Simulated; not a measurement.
Read the following structure.

```
Ti
1.0
     2.90642    0.00000    0.00000
    -1.45321    2.51704    0.00000
     0.00000    0.00000   14.23851
Ti
6
Direct
  0.66667 0.33333 0.07543
  0.33333 0.66667 0.92457
  0.33333 0.66667 0.40877
  0.00000 0.00000 0.25790
  0.00000 0.00000 0.74210
  0.66667 0.33333 0.59123
```

What does this file describe?

The element is titanium. It is rhombohedral (trigonal R), space group R-3m (No. 166). The cell holds six atoms. The numbers of neighbours within bonding distance are Ti 9. Some metal-metal contacts may not be counted.

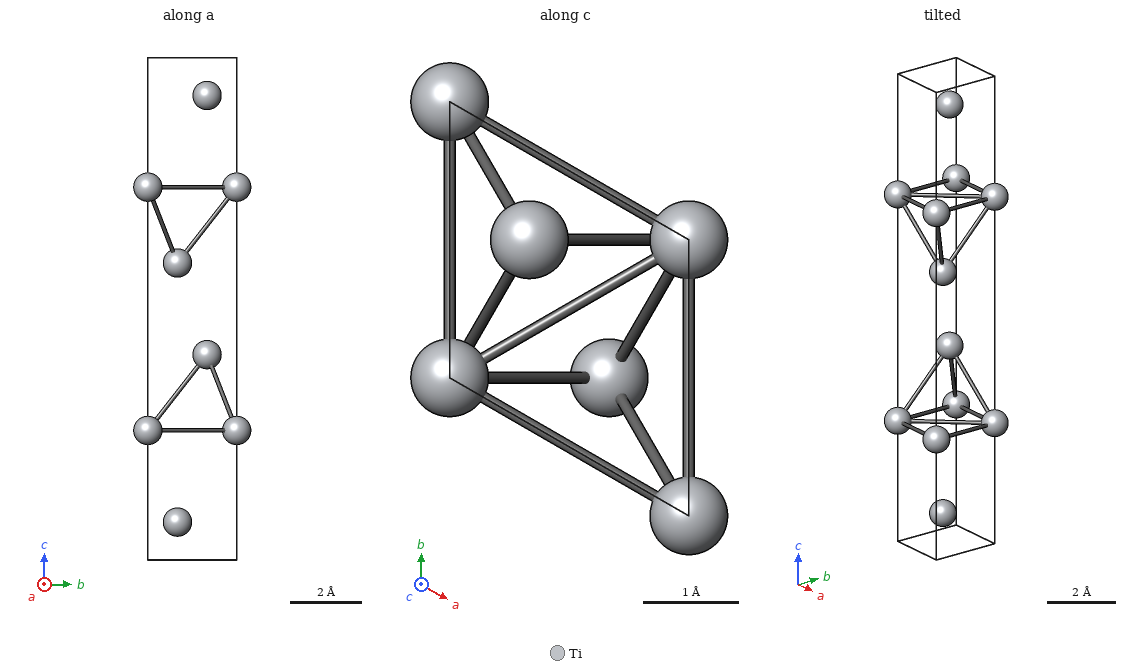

Ball-and-stick representation of a periodic structure, projected along the a axis, along the c axis and slightly off an axis. One conventional unit cell is framed, with atoms on its boundary repeated.

Origin of the cell: a structure as deposited in the Crystallography Open Database. The cell was then strained or its atoms displaced on purpose. A calculation with the program used it as input.

At this level of theory the run's own cell isn't at rest (forces up to 0.9 eV/Å), so its distances can differ from those at equilibrium, the more so the softer the solid.

Timing: the r2SCAN single point behind this (2 atoms in its input) took 19 s of wall time on 2 threads of Intel Xeon 6975P-C (Granite Rapids), with a peak memory of 1.1 GiB. Command: `dft run input.yaml --threads 2 --pin off --max-ram 5120MiB --backend cpu --events-out ev --progress --plain --runs-dir out`. The host was shared, and the program was a development build.
